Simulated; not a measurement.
HRh

The calculation's input:

```
crystal:
  lattice:
    - [0.0, 2.01247888, 2.01247888]
    - [2.01247888, 0.0, 2.01247888]
    - [2.01247888, 2.01247888, 0.0]
  atoms:
    - { symbol: Rh, position: [0.0, 0.0, 0.0] }
    - { symbol: H, position: [0.5, 0.5, 0.5] }
hamiltonian:
  xc: { name: BHLYP }
  pseudopotentials: { kind: paw, partial_waves: polarizable }
kpoints:
  mp_grid: { grid: [6, 6, 6] }
scf:
  occupations: { method: fermi_dirac, width: 0.1 }
output:
  forces: true
  stress: true
  eigenvalues: true
  write_density: true
  write_potential: true
  elf: true
  volumetric_format: npy
```

Launched as:

```sh
dft run input.yaml --threads 2 --pin off --max-ram 5120MiB --backend cpu --events-out ev --progress --plain --runs-dir out
```

Below, planes, directions and counts refer to the conventional cell (a = 4.02 Å, b = 4.02 Å, c = 4.02 Å, α = 90.00°, β = 90.00°, γ = 90.00°).

Space group Fm-3m; a structure from a database of computed crystals, not necessarily the ambient phase; computed pressure about −6 GPa in this cell.

These are results of Kohn-Sham DFT of a periodic cell, BHLYP, built-in PAW polarizable, not measurements.

The density is the valence pseudo-density of a PAW calculation; it isn't the true density close to the nuclei.

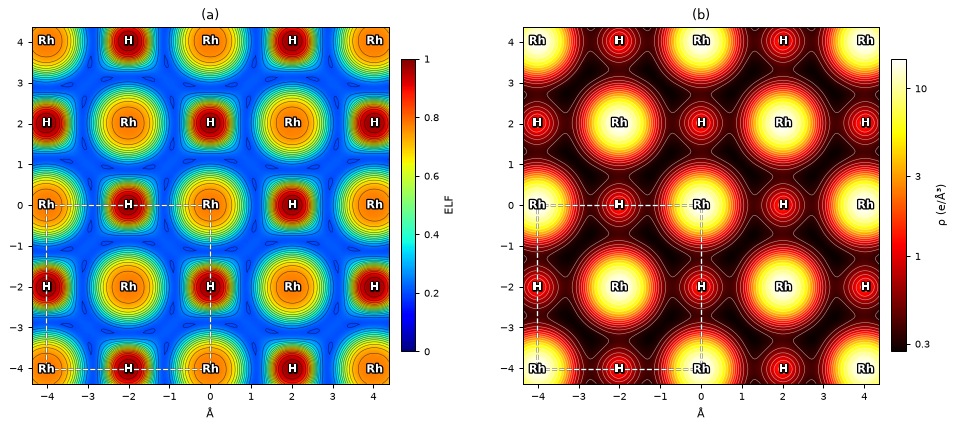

Figure 1. (a) electron localisation function; (b) valence pseudo-density on the (010) plane of the conventional cell.

Question: Interpret the plot.

Answer: The plane passes through Rh and H nuclei.
Rh–H (2.01 Å): ρ at the midpoint is about 0.69 e/Å³; the ELF climbs to about 0.95 towards the hydrogen.
Between the atoms the lowest density in this plane is 0.27 e/Å³.
The features right at Rh lie inside the PAW spheres, where the map follows smoothed inner orbitals and isn't to be read closely.

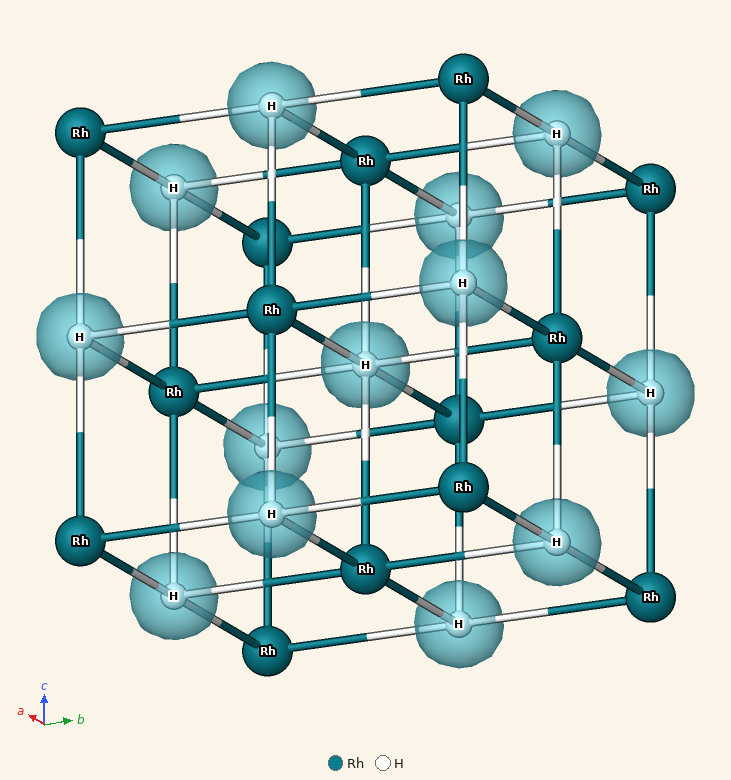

Figure 2. Isosurface of the electron localisation function at 0.8 (cyan), seen at an oblique angle. Only the valence region is drawn (cores and ρ < 0.01 e/Å³ removed). Sticks mark near contacts.

Question: Where are the electrons localised?

Answer: At this value the surface marks out four regions around hydrogen nuclei, counted in one cell of 8 atoms. Regions shared between cells count once.

Question: Does the calculation make it a metal, or give it a gap?

Answer: It is metallic or semimetallic at this level of theory: no gap opens.

Cost: the BHLYP single point behind this (2 atoms in its input) took 6.2 s on 2 threads of Arm Neoverse V2, with a peak memory of 0.59 GiB. The host was shared, so the time is rough. The program was a development build.
